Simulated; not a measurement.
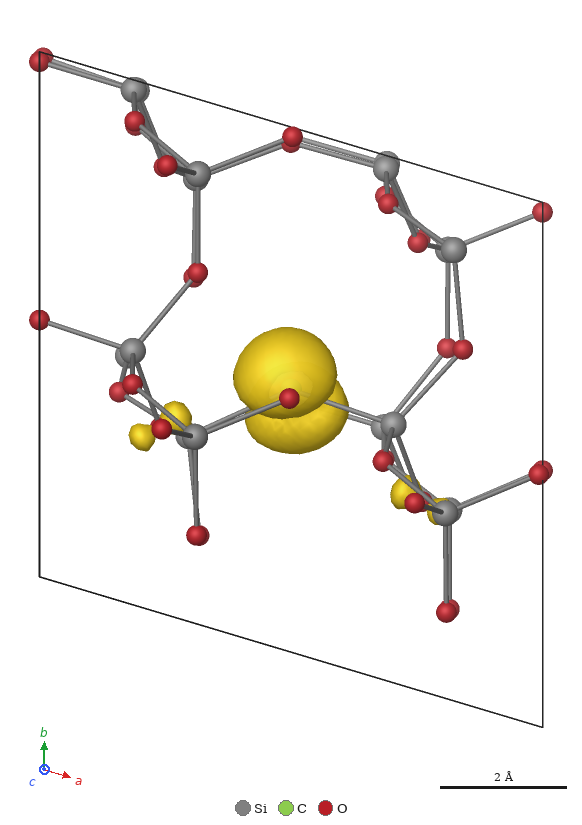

The picture shows: C on an oxygen site in SiO2 (48-site supercell, relaxed). Density of the Kohn–Sham states between −1.07 and −0.99 eV from the Fermi level (set midway between the highest filled and lowest empty level), scaled to one electron: yellow surface at 0.06 1/Å³, in the supercell (defect at the centre) seen along the c axis.

Host space group I-42d; k mesh 2×2×2, Gaussian smearing of 0.05 eV; spin-polarised. Periodic copies of the defect are only 9.5 Å apart, so its states may overlap. The defect started at one place with small seeded moments; other sites and spin states weren't tried.

Method: DFT PBE, scalar-relativistic, plane waves, PAW.

Core electrons are frozen (PAW), so the fields are smoothed inside the atomic spheres.

**Is this a localised defect state, and where does it sit?**

The state is localised: over 95 % of it stands above the even share that like atoms far from the site hold, and about 80 % lies on the three atoms within 2.2 Å of the site, out of 48. The largest shares are on the C atom at the site (75 %) and two O atoms 2.8 Å from the site (10 % together). Shares are sums over atomic cells sized by the Bader volumes. Projected on a minimal set of atomic orbitals, a measure other than the cells, its character is C 2p (80 %) and O 2p (15 %). The window holds 1 spin-orbital, filled, all of one spin. The perfect supercell's gap on this k mesh is 6.0 eV (semilocal functionals narrow gaps, and a coarse mesh can miss the band edges).

Run times: 54 s (state densities), 8 s (perfect supercell) and 3.5 min (neutral defect), on 4 threads of Arm Neoverse V1, with other jobs on the host.
